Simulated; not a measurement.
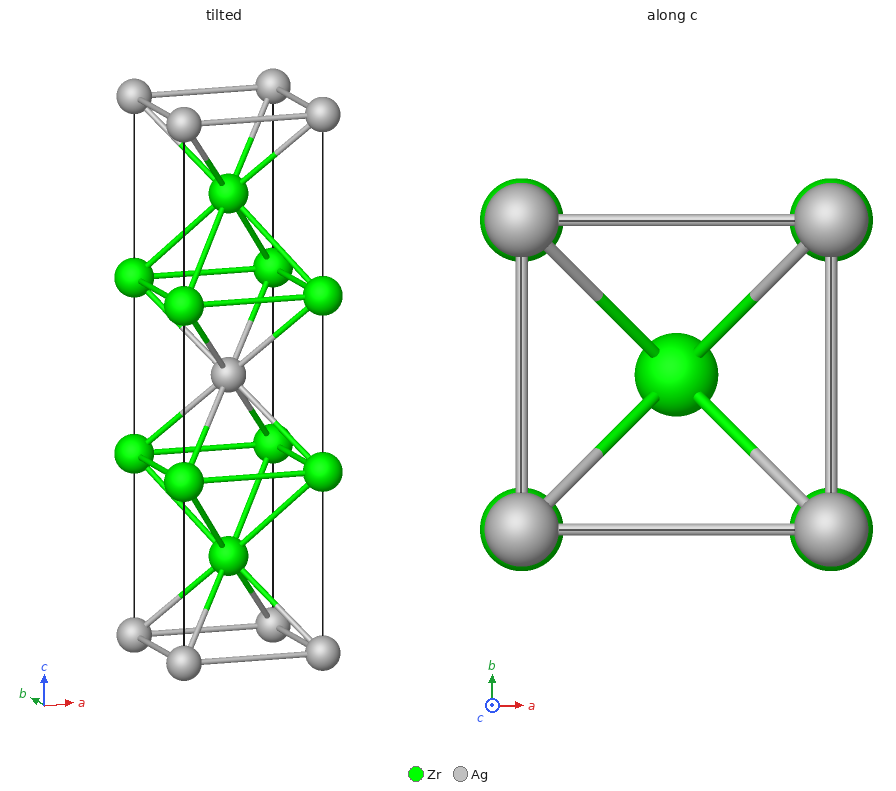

The structure above is drawn in ball-and-stick style and viewed slightly off an axis and along the c axis. The conventional unit cell is drawn as a box.

Question: Work out the formula from the picture.

Answer: Zr2Ag. The cell holds 4 Zr, 2 Ag, counting shared atoms by their share.

Question: Which of the Bravais lattices applies?

Answer: Body-centred tetragonal.

Question: Does the bonding give isolated units, chains, sheets or a framework?

Answer: The bonds build a three-dimensional framework.

The structure was taken from a structure based on an entry of the Crystallography Open Database. Atoms and cell were optimised with the program, DFT PBE, scalar-relativistic, plane waves, PAW.

A run of the PBE cell relaxation behind this (3 atoms in its input) took 79 s on one thread (processor not recorded). The program was a development build.
